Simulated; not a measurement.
# Ti$_{2}$O$_{3}$: what the fields show

```xyz
20
Lattice="7.7764 0.0000 0.0000 0.0000 2.8164 0.0000 0.0000 0.0000 8.0766" Properties=species:S:1:pos:R:3 pbc="T T T"
Ti    0.2304    0.7041    5.5297
Ti    4.1186    0.7041    6.5852
Ti    7.5460    2.1123    2.5469
Ti    3.6578    2.1123    1.4914
Ti    1.5282    0.7041    0.1480
Ti    5.4164    0.7041    3.8903
Ti    6.2482    2.1123    7.9286
Ti    2.3600    2.1123    4.1863
O     7.3301    0.7041    1.0067
O     3.4418    0.7041    3.0316
O     0.4464    2.1123    7.0699
O     4.3346    2.1123    5.0450
O     0.9406    0.7041    3.6139
O     4.8288    0.7041    0.4244
O     6.8359    2.1123    4.4627
O     2.9477    2.1123    7.6522
O     6.1623    0.7041    6.5335
O     2.2741    0.7041    5.5814
O     1.6142    2.1123    1.5431
O     5.5024    2.1123    2.4952
```

Space group Pnma; a cell that goes back to a database of computed crystals (as listed there, or changed since), not necessarily the ambient phase; computed without spin polarisation.

Level of theory: DFT PBEsol, scalar-relativistic, plane waves, PAW.

Core electrons are frozen (PAW), and the valence fields are smoothed inside the atomic spheres.

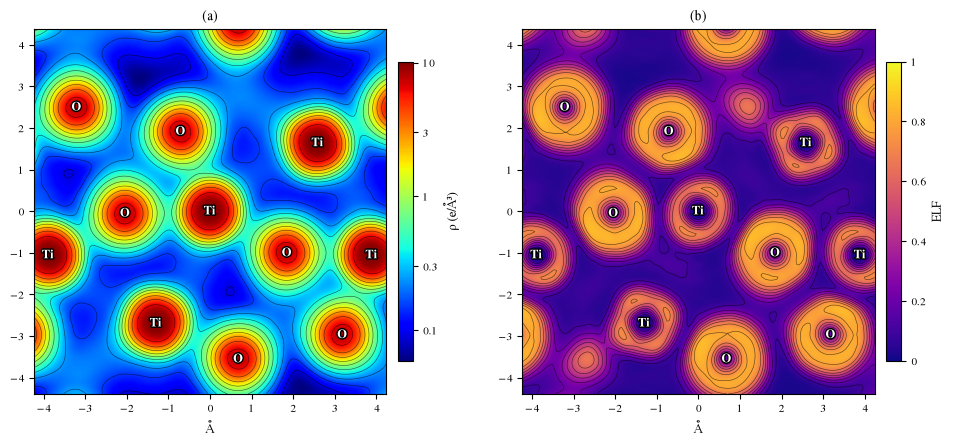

Figure 1. (a) valence pseudo-density; (b) ELF on the (010) plane of the conventional cell.

Question: Describe what can be read from this map.

Answer:
- Atoms in the plane: Ti and O.
- Ti–O (2.04 Å): ρ at the midpoint is about 0.58 e/Å³; the ELF peaks at about 0.85 in the valence shell of O, 0.6 Å from its nucleus, and is about 0.20 at the midpoint: no shared electron pair shows on this line.
- Ti–O (2.10 Å): ρ at the midpoint is about 0.48 e/Å³; the ELF peaks at about 0.85 in the valence shell of O, 0.7 Å from its nucleus, and is about 0.15 at the midpoint: no shared electron pair shows on this line.
- Ti–O (2.15 Å): ρ at the midpoint is about 0.44 e/Å³; the ELF peaks at about 0.85 in the valence shell of O, 0.7 Å from its nucleus, and is about 0.20 at the midpoint (no shared electron pair shows on this line).
- Between the atoms the lowest density in this plane is 0.06 e/Å³.
- The features right at Ti lie inside the PAW spheres, where the map follows smoothed inner orbitals and isn't to be read closely.

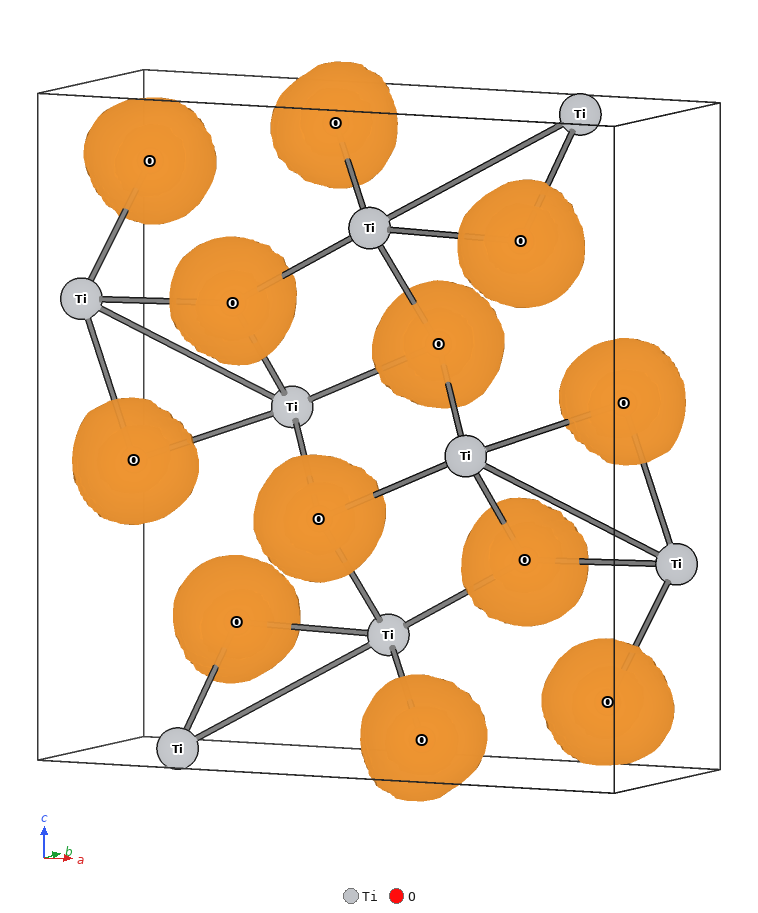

Figure 2. Isosurface of the electron localisation function at 0.75 (orange), seen at an oblique angle. Only the valence region is drawn (cores and ρ < 0.01 e/Å³ removed). Sticks mark near contacts.

Question: Identify the bonds, lone pairs and shells in this picture.

Answer: At this value the surface marks out twelve regions wrapped around O (the valence shell of each), counted in one cell of 20 atoms. Regions shared between cells count once. Profiles from the grid: Ti–O (1.98 Å): the ELF peaks at about 0.80 in the valence shell of O, 0.6 Å from its nucleus, and is about 0.20 at the midpoint (no localised pair shows between them). Ti–Ti (2.82 Å): the ELF is about 0.20 at the midpoint; no localised pair shows between them.

The PBEsol cell relaxation behind this (20 atoms in its input) took 10 min of wall time on 4 threads of Intel Xeon at 2.5 GHz (Skylake/Cascade Lake), with a peak memory of 1.8 GiB. Command: `dft run input.yaml --threads 4 --pin off --max-ram 10240MiB --backend cpu --events-out ev --progress --plain --runs-dir out`. The host was shared, so the time is rough. The program was a development build.
